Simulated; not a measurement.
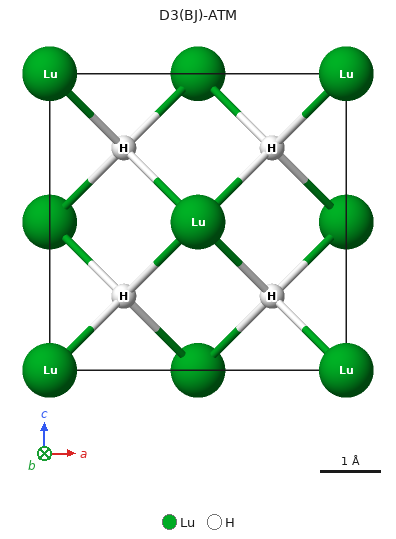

Solid LuH2 (set up in Fm-3m), relaxed (cell and atoms) with several dispersion corrections. The picture shows the result with D3(BJ)-ATM. Style: ball-and-stick. Shown: the conventional cell (4 times the calculation's cell), along the b axis. Lengths and directions refer to the drawn axes.

Computed with an electronic-structure code: r2SCAN, built-in PAW. (plane-wave cutoff 500 eV; k-point mesh 9 × 9 × 9; occupations fermi-dirac; smearing width 0.05 eV; no spin polarisation; cell and atoms relaxed; force threshold 0.01 eV/Å)

```csv
dispersion correction,volume (Å³/atom),a (Å)
D4,?,?
D3(BJ)-ATM,10.272,4.977
rVV10,10.271,4.977
none,10.375,4.993
D3(BJ),10.219,4.968
```

One row is withheld. What does the calculation give there?

With D4 the volume is the smallest of the series, below D3(BJ) (10.219). The calculation gives 10.218 Å³/atom (a = 4.968 Å). In order of volume: D4 ≈ D3(BJ) < rVV10 ≈ D3(BJ)-ATM < none; the spread is 1.5 %.

Whether another phase lies lower wasn't checked.

Cost: 5 timed runs behind this (inputs of 3 atoms) took 4.4 to 7.8 s of wall time each (median 5.4 s), on 2 threads of Intel Xeon 6975P-C (Granite Rapids). The hosts were shared with other jobs. The program was a development build.
